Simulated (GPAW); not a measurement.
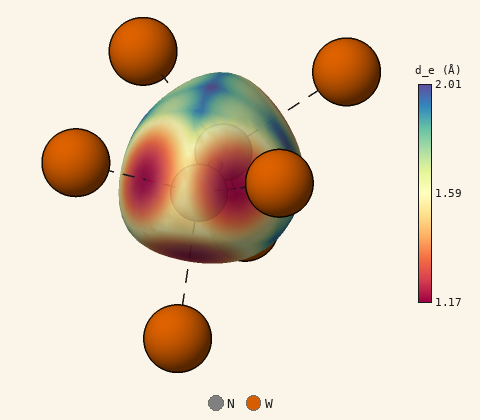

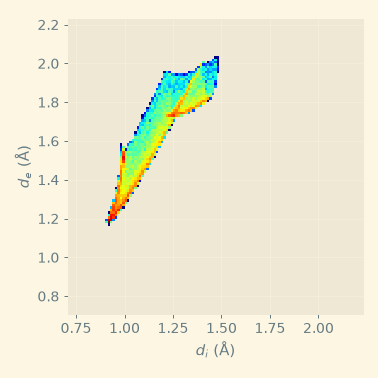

Hirshfeld surface computed for one N$_{2}$ unit (covalently bonded non-metal atoms) in WN2 (P-6m2, No. 187), coloured by d_e. Dashed lines lead to the closest neighbours outside. The second picture is its fingerprint plot, coloured by area on a logarithmic scale (blue little, red much).

The surface is where the fragment's share of the procrystal density (the sum of the densities of spherically averaged neutral Hartree-Fock atoms) equals one half. d_i and d_e are the distances from the surface to the nearest nucleus inside and outside. From Rb on the atoms have core potentials, so only their outer electrons count.

Source of the atomic positions: a cell listed in the Materials Project, as set up for an electronic-structure calculation.

```
W N
1.0
     2.91641    0.00000    0.00000
    -1.45821    2.52569    0.00000
     0.00000    0.00000    3.90111
W N
1 2
Direct
  0.66667 0.33333 0.50000
  0.00000 0.00000 0.18175
  0.00000 0.00000 0.81825
```

Question: What is the shortest distance from the fragment to an atom outside it?

Answer: N–W, 2.09 Å.

Question: How is the surface shared among contacts (nearest atom inside ··· nearest atom outside)?

Answer: N···W 72 %, N···N 28 %. The surface faces 18 neighbours with more than 2 % of its area each: 12 N + 6 W.

Question: Give the size and shape of the surface.

Answer: It encloses about 11.0 Å³, has an area of about 24 Å² and a globularity of 0.98 (1 for a sphere).

Question: Where does the fingerprint reach closest to the origin?

Answer: The smallest d_i + d_e is about 2.1 Å, which belongs to the shortest contact, N···W at 2.09 Å; d_e runs from 1.17 to 2.01 Å.

Cost: the PBE single point behind this (3 atoms in its input) needed 35 s on one thread of Arm Neoverse V1. The host was shared with other jobs.
